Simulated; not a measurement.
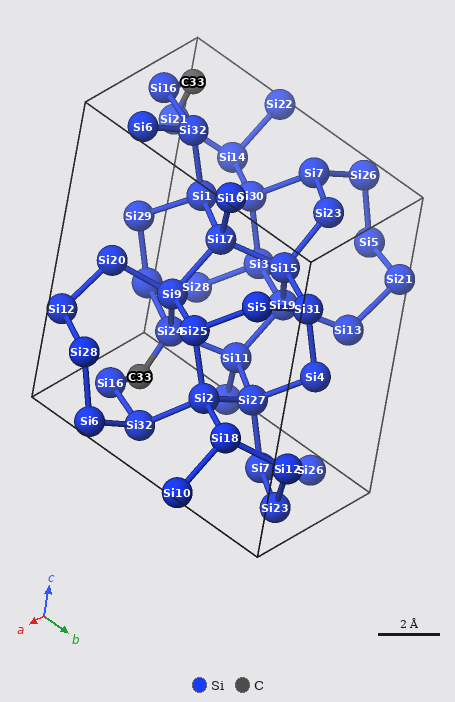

*The input geometry (ball-and-stick view of the cell of the calculation, seen slightly off an axis; atoms are numbered from 1 in the order of the input). An atom can appear more than once, as a periodic image.*

Near neighbours in the periodic cell (some may lie outside the picture): Si has 4 Si at 2.31 to 2.44 Å; Si has 1 C at 1.75 Å and 2 Si at 2.31 to 2.32 Å; Si has 1 C at 1.82 Å and 3 Si at 2.33 to 2.44 Å; C has 3 Si at 1.75 to 1.82 Å.

**Nudged elastic band of Si₃₂C (part 1 of 3)**

- system: Si₃₂C (defect cell, 33 atoms in the cell)
- method: DFT PBE, scalar-relativistic, plane waves, PAW, no spin polarisation

The structure derives from a Materials Project entry. It belongs to a series of runs on one base structure; here: climbing-image band for the jump of C by 2.15 A. Figures and captions count atoms from 1; the log counts them from 0 in places.

**Log**
```
Warning: neb: disabling space-group detection — the band's intermediate images generally break the endpoint symmetry, so no spatial operation reduces the k-mesh or symmetrises the density, except that a semilocal band can use its path's symmetry ahead of convergence; time reversal is kept, so that k and −k are solved as one point where they differ and the mesh holds both, and exact exchange and, on two spinor components, a DFT+U term hold to it where the run has them: on two components no moment then forms, and a state that bears one, which a typed moment (crystal.atoms[].spin; refused beside efield: under a hybrid functional) reaches, can lie lower, under hf by electronvolts; crystal.symmetry.detect: false (a key that needs symmetry detection or time reversal refuses this as the deck is read) with time_reversal: false beside it drops time reversal too
Engine: dft, aarch64-unknown-linux-gnu
Pseudopotentials: kind: paw
Pseudopotential: Si, paw, valence charge 4, recommended cutoff 420 eV (normal), Si.paw
Pseudopotential: C, paw, valence charge 4, recommended cutoff 420 eV (normal), C.paw
Functional definition: PBE
  parameter kappa = 0.804
  parameter beta = 0.06672455060314922
  exchange = pbe_x(kappa = kappa, mu = beta*pi^2/3)
  correlation = pbe_c(beta = beta)
parallel-image band execution: 3 concurrent image workers
NEB image 0
Crystal: 33 atoms, lattice volume = 654.080 Å³
Basis set: ecut = 420 eV, 12787 PW (Γ), exchange–correlation on 128×128×144 points (8 copies of the dense FFT grid, shifted against one another)
Bands: 99, of which v1, the nominal top of the filled ones, is band 66 counted from 1 (65 counted from 0)
Symmetry: 1 space group operations
k-points: 4 of 8 (time reversal used)
Non-local potential: Si, projectors of the file, l = 0: 2, l = 1: 2, l = 2: 2
Non-local potential: C, projectors of the file, l = 0: 2, l = 1: 2, l = 2: 1
PAW form: soft (Blöchl's): semilocal exchange-correlation on the pseudo side does not see the compensation charge
PAW one-centre angular grid: Si, 110 points (default); XC on 64 Gauss nodes
PAW one-centre angular grid: C, 110 points (default); XC on 64 Gauss nodes
Initial density: superposition of atomic densities (neutral atoms: chi_scale 0, normalization atom), corrected by the library's trained network
Initial wavefunctions: pseudopotential atomic-orbital guess
Functional: x = pbe(κ = 0.804, μ = 0.2195149727645171), c = pbe(β = 0.06672455060314922)
SCF iter   1: F=—  HF=-20592.999922 eV  |F-HF|=—  |Δ(HF+E_count)|=         —  Δρ=4.06e-3  dr2=2.17e-1  ethr=1.77e-3  ⟨swp⟩=6.5  Hψ=1911  notcnv=0  defer=56
preconditioner: auto → Resta (q_TF=auto, 2.090 Å⁻¹)  ε∞=5.5  [insulator: Δε(μ)=0.308 eV  Ē_g=7.846 eV  σ=0.020 eV  W_gap=1.00  n_scr=100 (ndim 8)  ℏωp=16.7 eV  f_vac=0.000  D(μ)=0.00/eV (n_scr^D=0)  ε∞_Penn≈5.5]
SCF iter   2: F=—  HF=-20592.963153 eV  |F-HF|=—  |Δ(HF+E_count)|=   3.68e-2  Δρ=1.71e-3  dr2=3.17e-2  ethr=1.64e-4  ⟨swp⟩=2.8  Hψ=750  notcnv=0  defer=103
SCF iter   3: F=—  HF=-20592.959370 eV  |F-HF|=—  |Δ(HF+E_count)|=   3.78e-3  Δρ=7.75e-4  dr2=6.54e-3  ethr=2.40e-5  ⟨swp⟩=2.2  Hψ=585  notcnv=0  defer=104
SCF iter   4: F=—  HF=-20592.959220 eV  |F-HF|=—  |Δ(HF+E_count)|=   1.49e-4  Δρ=2.19e-4  dr2=4.37e-4  ethr=4.95e-6  ⟨swp⟩=2.0  Hψ=558  notcnv=0  defer=104
SCF iter   5: F=—  HF=-20592.959439 eV  |F-HF|=—  |Δ(HF+E_count)|=   2.19e-4  Δρ=5.21e-5  dr2=2.86e-5  ethr=3.31e-7  ⟨swp⟩=2.0  Hψ=556  notcnv=0  defer=104
SCF iter   6: F=—  HF=-20592.959650 eV  |F-HF|=—  |Δ(HF+E_count)|=   2.11e-4  Δρ=1.38e-5  dr2=2.60e-6  ethr=2.17e-8  ⟨swp⟩=2.0  Hψ=632  notcnv=0  defer=104
SCF iter   7: F=—  HF=-20592.959651 eV  |F-HF|=—  |Δ(HF+E_count)|=   1.70e-6  Δρ=3.90e-6  dr2=1.72e-7  ethr=1.97e-9  ⟨swp⟩=2.0  Hψ=556  notcnv=0  defer=104
SCF iter   8: F=-20592.959652 eV  HF=-20592.959652 eV  |F-HF|=3.57e-10  |Δ(HF+E_count)|=   1.12e-7  Δρ=1.01e-6  dr2=1.74e-8  ethr=7.58e-11  ⟨swp⟩=4.8  Hψ=1207  notcnv=0
SCF 1 converged in 8 iterations: F = -20592.959652 eV  dr2 = 1.74e-8
  greatest PAW one-centre occupation: 0.667 electrons in one spin orbital (limit 2), on the Si atom at site 15 (counted from 0), in its partial waves of l = 0
NSCF: frozen V_eff on 4 k-points
NEB image 4
SCF iter   1: F=—  HF=-20592.999910 eV  |F-HF|=—  |Δ(HF+E_count)|=         —  Δρ=4.06e-3  dr2=2.17e-1  ethr=1.77e-3  ⟨swp⟩=6.5  Hψ=1921  notcnv=0  defer=55
SCF iter   2: F=—  HF=-20592.963144 eV  |F-HF|=—  |Δ(HF+E_count)|=   3.68e-2  Δρ=1.71e-3  dr2=3.17e-2  ethr=1.64e-4  ⟨swp⟩=2.8  Hψ=744  notcnv=0  defer=103
SCF iter   3: F=—  HF=-20592.959340 eV  |F-HF|=—  |Δ(HF+E_count)|=   3.80e-3  Δρ=7.74e-4  dr2=6.53e-3  ethr=2.40e-5  ⟨swp⟩=2.2  Hψ=585  notcnv=0  defer=104
SCF iter   4: F=—  HF=-20592.959205 eV  |F-HF|=—  |Δ(HF+E_count)|=   1.35e-4  Δρ=2.19e-4  dr2=4.37e-4  ethr=4.95e-6  ⟨swp⟩=2.0  Hψ=558  notcnv=0  defer=104
SCF iter   5: F=—  HF=-20592.959421 eV  |F-HF|=—  |Δ(HF+E_count)|=   2.16e-4  Δρ=5.21e-5  dr2=2.87e-5  ethr=3.31e-7  ⟨swp⟩=2.0  Hψ=556  notcnv=0  defer=104
SCF iter   6: F=—  HF=-20592.959650 eV  |F-HF|=—  |Δ(HF+E_count)|=   2.29e-4  Δρ=1.38e-5  dr2=2.62e-6  ethr=2.17e-8  ⟨swp⟩=2.0  Hψ=632  notcnv=0  defer=104
SCF iter   7: F=—  HF=-20592.959651 eV  |F-HF|=—  |Δ(HF+E_count)|=   1.70e-6  Δρ=3.91e-6  dr2=1.72e-7  ethr=1.99e-9  ⟨swp⟩=2.0  Hψ=556  notcnv=0  defer=104
SCF iter   8: F=-20592.959652 eV  HF=-20592.959652 eV  |F-HF|=1.42e-10  |Δ(HF+E_count)|=   1.13e-7  Δρ=1.01e-6  dr2=1.72e-8  ethr=7.58e-11  ⟨swp⟩=4.8  Hψ=1207  notcnv=0
SCF 2 converged in 8 iterations: F = -20592.959652 eV  dr2 = 1.72e-8
[... from here on the iterations of each SCF are left out, up to the last one ...]
NSCF: frozen V_eff on 4 k-points
NEB end point (image 0): max|allowed force component| = 9.890e-3 eV/Å (the criterion of neb.relax_end_points is 1.000e-2)
NEB end point (image 4): max|allowed force component| = 9.890e-3 eV/Å (the criterion of neb.relax_end_points is 1.000e-2)
NEB image 1
preconditioner: auto → Resta (q_TF=auto, 2.090 Å⁻¹)  ε∞=5.5  [insulator: Δε(μ)=0.482 eV  Ē_g=7.858 eV  σ=0.020 eV  W_gap=1.00  n_scr=100 (ndim 8)  ℏωp=16.7 eV  f_vac=0.000  D(μ)=0.00/eV (n_scr^D=0)  ε∞_Penn≈5.5]
SCF 3 converged in 8 iterations: F = -20589.902688 eV  dr2 = 9.32e-9
NEB image 2
preconditioner: auto → Resta (q_TF=auto, 2.090 Å⁻¹)  ε∞=5.5  [insulator: Δε(μ)=0.296 eV  Ē_g=7.849 eV  σ=0.020 eV  W_gap=1.00  n_scr=100 (ndim 8)  ℏωp=16.7 eV  f_vac=0.000  D(μ)=0.00/eV (n_scr^D=0)  ε∞_Penn≈5.5]
SCF 4 converged in 7 iterations: F = -20586.573443 eV  dr2 = 1.58e-8
NEB image 3
preconditioner: auto → Resta (q_TF=auto, 2.090 Å⁻¹)  ε∞=5.5  [insulator: Δε(μ)=0.477 eV  Ē_g=7.858 eV  σ=0.020 eV  W_gap=1.00  n_scr=100 (ndim 8)  ℏωp=16.7 eV  f_vac=0.000  D(μ)=0.00/eV (n_scr^D=0)  ε∞_Penn≈5.5]
SCF 5 converged in 8 iterations: F = -20589.910901 eV  dr2 = 9.39e-9
NEB iter   1: max|band force component| = 1.265e1 eV/Å  barrier→ = 6.3862 eV  barrier← = 6.3862 eV  Δτ_max = 0.1928 Å  (39 SCF iters)
NEB image 1
Initial density: handed on by an earlier stage of this run
Initial wavefunctions: those handed on with the density
preconditioner: auto → Kerker (q_TF=auto, 2.090 Å⁻¹)  [metal: Δε(μ)=0.012 eV  Ē_g=7.822 eV  σ=0.020 eV  W_gap=0.34  n_scr=100 (ndim 8)  ℏωp=16.7 eV  f_vac=0.000  D(μ)=25.64/eV (n_scr^D=202)]
preconditioner: auto → Resta (q_TF=auto, 2.090 Å⁻¹)  ε∞=5.5  [insulator: Δε(μ)=0.082 eV  Ē_g=7.829 eV  σ=0.020 eV  W_gap=1.00  n_scr=100 (ndim 8)  ℏωp=16.7 eV  f_vac=0.000  D(μ)=0.43/eV (n_scr^D=0)  ε∞_Penn≈5.5]
SCF 6 converged in 8 iterations: F = -20591.534901 eV  dr2 = 7.06e-9
NEB image 2
preconditioner: auto → Resta (q_TF=auto, 2.090 Å⁻¹)  ε∞=5.6  [insulator: Δε(μ)=0.068 eV  Ē_g=7.809 eV  σ=0.020 eV  W_gap=0.98  n_scr=100 (ndim 8)  ℏωp=16.7 eV  f_vac=0.000  D(μ)=1.61/eV (n_scr^D=0)  ε∞_Penn≈5.6]
preconditioner: auto → Kerker (q_TF=auto, 2.090 Å⁻¹)  [metal: Δε(μ)=0.018 eV  Ē_g=7.824 eV  σ=0.020 eV  W_gap=0.48  n_scr=100 (ndim 8)  ℏωp=16.7 eV  f_vac=0.000  D(μ)=22.99/eV (n_scr^D=166)]
preconditioner: auto → Resta (q_TF=auto, 2.090 Å⁻¹)  ε∞=5.5  [insulator: Δε(μ)=0.051 eV  Ē_g=7.825 eV  σ=0.020 eV  W_gap=0.93  n_scr=100 (ndim 8)  ℏωp=16.7 eV  f_vac=0.000  D(μ)=5.66/eV (n_scr^D=18)  ε∞_Penn≈5.5]
SCF 7 converged in 8 iterations: F = -20590.300390 eV  dr2 = 3.86e-8
NEB image 3
preconditioner: auto → Kerker (q_TF=auto, 2.090 Å⁻¹)  [metal: Δε(μ)=0.008 eV  Ē_g=7.822 eV  σ=0.020 eV  W_gap=0.21  n_scr=100 (ndim 8)  ℏωp=16.7 eV  f_vac=0.000  D(μ)=27.23/eV (n_scr^D=230)]
preconditioner: auto → Resta (q_TF=auto, 2.090 Å⁻¹)  ε∞=5.5  [insulator: Δε(μ)=0.079 eV  Ē_g=7.829 eV  σ=0.020 eV  W_gap=0.99  n_scr=100 (ndim 8)  ℏωp=16.7 eV  f_vac=0.000  D(μ)=0.58/eV (n_scr^D=0)  ε∞_Penn≈5.5]
SCF 8 converged in 8 iterations: F = -20591.525507 eV  dr2 = 7.41e-9
NEB iter   2: max|band force component| = 6.154e0 eV/Å  barrier→ = 2.6593 eV  barrier← = 2.6593 eV  Δτ_max = 0.1916 Å  (24 SCF iters)
[... from here on the SCF iterations and repeated set-up lines of each step are left out, up to the last step ...]
NEB image 1
SCF 9 converged in 7 iterations: F = -20592.234280 eV  dr2 = 3.91e-8
NEB image 2
SCF 10 converged in 8 iterations: F = -20591.524406 eV  dr2 = 5.26e-8
NEB image 3
SCF 11 converged in 7 iterations: F = -20592.201456 eV  dr2 = 4.18e-8
NEB iter   3: max|band force component| = 2.490e0 eV/Å  barrier→ = 1.4352 eV  barrier← = 1.4352 eV  Δτ_max = 0.1549 Å  (22 SCF iters)
NEB image 1
SCF 12 converged in 9 iterations: F = -20592.219810 eV  dr2 = 6.31e-9
NEB image 2
SCF 13 converged in 7 iterations: F = -20591.820776 eV  dr2 = 4.84e-8
NEB image 3
SCF 14 converged in 9 iterations: F = -20592.191845 eV  dr2 = 1.29e-8
NEB iter   4: max|band force component| = 6.382e-1 eV/Å  barrier→ = 1.1389 eV  barrier← = 1.1389 eV  Δτ_max = 0.0479 Å  (25 SCF iters)
NEB image 1
SCF 15 converged in 9 iterations: F = -20592.256311 eV  dr2 = 3.58e-9
NEB image 2
SCF 16 converged in 6 iterations: F = -20591.848263 eV  dr2 = 4.45e-8
NEB image 3
SCF 17 converged in 7 iterations: F = -20592.226681 eV  dr2 = 8.13e-8
NEB iter   5: max|band force component| = 2.181e-1 eV/Å  barrier→ = 1.1114 eV  barrier← = 1.1114 eV  CI = image 2  Δτ_max = 0.1985 Å  (22 SCF iters)
NEB image 1
SCF 18 converged in 7 iterations: F = -20592.071972 eV  dr2 = 6.72e-8
NEB image 2
SCF 19 converged in 7 iterations: F = -20591.822345 eV  dr2 = 5.56e-9
NEB image 3
SCF 20 converged in 7 iterations: F = -20592.401831 eV  dr2 = 9.39e-8
NEB iter   6: max|band force component| = 4.780e-1 eV/Å  barrier→ = 1.1373 eV  barrier← = 1.1373 eV  CI = image 2  Δτ_max = 0.1001 Å  (21 SCF iters)
NEB image 1
SCF 21 converged in 6 iterations: F = -20592.157130 eV  dr2 = 4.10e-8
NEB image 2
SCF 22 converged in 6 iterations: F = -20591.841587 eV  dr2 = 1.89e-8
NEB image 3
SCF 23 converged in 7 iterations: F = -20592.332138 eV  dr2 = 5.23e-8
NEB iter   7: max|band force component| = 2.741e-1 eV/Å  barrier→ = 1.1181 eV  barrier← = 1.1181 eV  CI = image 2  Δτ_max = 0.0372 Å  (19 SCF iters)
NEB image 1
SCF 24 converged in 6 iterations: F = -20592.182942 eV  dr2 = 5.38e-9
NEB image 2
SCF 25 converged in 6 iterations: F = -20591.855337 eV  dr2 = 9.81e-9
NEB image 3
SCF 26 converged in 6 iterations: F = -20592.346304 eV  dr2 = 2.58e-8
NEB iter   8: max|band force component| = 1.300e-1 eV/Å  barrier→ = 1.1043 eV  barrier← = 1.1043 eV  CI = image 2  Δτ_max = 0.0145 Å  (18 SCF iters)
NEB image 1
preconditioner: auto → Resta (q_TF=auto, 2.090 Å⁻¹)  ε∞=5.5  [insulator: Δε(μ)=0.032 eV  Ē_g=7.825 eV  σ=0.020 eV  W_gap=0.75  n_scr=100 (ndim 8)  ℏωp=16.7 eV  f_vac=0.000  D(μ)=14.58/eV (n_scr^D=88)  ε∞_Penn≈5.5]
SCF 27 converged in 6 iterations: F = -20592.199521 eV  dr2 = 2.28e-9
NEB image 2
preconditioner: auto → Resta (q_TF=auto, 2.090 Å⁻¹)  ε∞=5.6  [insulator: Δε(μ)=0.095 eV  Ē_g=7.814 eV  σ=0.020 eV  W_gap=1.00  n_scr=100 (ndim 8)  ℏωp=16.7 eV  f_vac=0.000  D(μ)=0.10/eV (n_scr^D=0)  ε∞_Penn≈5.6]
SCF 28 converged in 6 iterations: F = -20591.858125 eV  dr2 = 1.10e-9
NEB image 3
iter 1 solved again at ethr=3.63e-6 eV; its pass at ethr=3.10e-3 eV (dr2=4.80e-3 eV) is discarded
SCF iter   1: F=—  HF=-20592.332188 eV  |F-HF|=—  |Δ(HF+E_count)|=         —  Δρ=7.08e-4  dr2=4.77e-3  ethr=3.63e-6  ⟨swp⟩=4.2  Hψ=1340  notcnv=0
preconditioner: auto → Resta (q_TF=auto, 2.090 Å⁻¹)  ε∞=5.5  [insulator: Δε(μ)=0.028 eV  Ē_g=7.828 eV  σ=0.020 eV  W_gap=0.68  n_scr=100 (ndim 8)  ℏωp=16.7 eV  f_vac=0.000  D(μ)=17.20/eV (n_scr^D=124)  ε∞_Penn≈5.5]
SCF iter   2: F=—  HF=-20592.331726 eV  |F-HF|=—  |Δ(HF+E_count)|=   4.63e-4  Δρ=2.51e-4  dr2=3.15e-4  ethr=3.62e-6  ⟨swp⟩=1.5  Hψ=398  notcnv=0
SCF iter   3: F=—  HF=-20592.331701 eV  |F-HF|=—  |Δ(HF+E_count)|=   2.43e-5  Δρ=9.87e-5  dr2=4.47e-5  ethr=2.39e-7  ⟨swp⟩=1.8  Hψ=399  notcnv=0
SCF iter   4: F=—  HF=-20592.331861 eV  |F-HF|=—  |Δ(HF+E_count)|=   1.60e-4  Δρ=9.83e-6  dr2=7.46e-7  ethr=3.39e-8  ⟨swp⟩=2.2  Hψ=660  notcnv=0
iter 5 did not close the SCF: its close was put off for the readings that it lacked (scf_convergence_deferred on its scf_iter line)
SCF iter   5: F=-20592.331862 eV  HF=-20592.331862 eV  |F-HF|=5.38e-9  |Δ(HF+E_count)|=   1.12e-7  Δρ=2.20e-6  dr2=5.38e-8  ethr=5.65e-10  ⟨swp⟩=2.0  Hψ=661  notcnv=0
SCF iter   6: F=-20592.331862 eV  HF=-20592.331862 eV  |F-HF|=3.94e-9  |Δ(HF+E_count)|=   1.64e-8  Δρ=6.92e-7  dr2=5.08e-9  ethr=4.08e-11  ⟨swp⟩=2.0  Hψ=1337  notcnv=0
SCF 29 converged in 6 iterations: F = -20592.331862 eV  dr2 = 5.08e-9
NEB image 1
NSCF: frozen V_eff on 4 k-points
NEB image 3
NSCF: frozen V_eff on 4 k-points
NEB image 2
NSCF: frozen V_eff on 4 k-points
the band table was solved once a step of the walk had ended and its energy, with any forces and stress, was formed, with the checks that follow a solve (1766 applications of the Hamiltonian). They found nothing against the state; the energy, forces and stress were not computed again (output.eigenvalues in the input reference)
NEB iter   9: max|band force component| = 4.029e-2 eV/Å  barrier→ = 1.1015 eV  barrier← = 1.1015 eV  CI = image 2  Δτ_max = 0.0000 Å  (18 SCF iters)
```

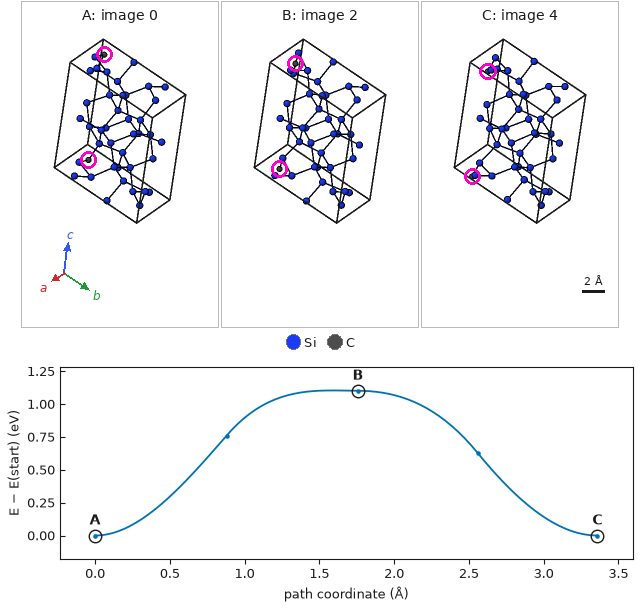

*Images of the last band (counted from 0; ball-and-stick, reduced simulation cell, seen slightly off an axis), with the moving atom and its periodic copies ringed, above the energy along the path; the line is a cubic interpolation that uses the forces.*

The highest image is number 2, 1.102 eV above the start and 1.102 eV above the end (the climbing image); start and end have the same energy. The path is 3.36 Å long, and C33 moves most (2.15 Å). The band converged in 9 iterations.

```
SCF converged after 6 iterations
Free energy (F): -20591.858125 eV
Harris-Foulkes:  -20591.858125 eV  (|F-HF|=1.03e-9)
Internal energy: -20591.858103 eV  (E = F + TS)
E sigma→0 (E₀):  -20591.858114 eV
Entropy (-TS):   -0.000022 eV (-0.001 meV/atom)
Fermi energy:    6.573535 eV
--- Per-component energies (eV) ---
  E_band       = 137.804461
  E_kinetic    = 1378.792446
  E_local      = -1066.478666  (includes V_loc(G=0)·N_el)
  E_nonlocal   = 859.315335
  E_hartree    = 302.426615
  E_xc         = -1812.835908
  E_vxc        = -1553.564754  (∫ρ·V_xc dr)
  E_paw        = -16507.729531  (= ΣΔE_a)
  E_vpaw       = -85.113298  (= ΣTr[D̂ρ^β])
  E_aug_tail   = 0.000202  (compensation charges beyond the density's cutoff)
  E_ewald      = -3745.348595
  E_smearing   = -0.000022  (= −TS)
  E_closure    = 0.000000  (closes the sum)
  Σ components = -20591.858125   (vs F -20591.858125, Δ=0.00e0)
```

A run of the PBE path search behind this (33 atoms in its input) took 3.1 min (wall time) on 4 threads of Intel Xeon Platinum 8488C (Sapphire Rapids), with a peak memory of 2.2 GiB. Command: `dft run input.yaml --threads 4 --pin off --max-ram 8192MiB --backend cpu --events-out ev --progress --plain --runs-dir out`. The host was shared, and the program was a development build.
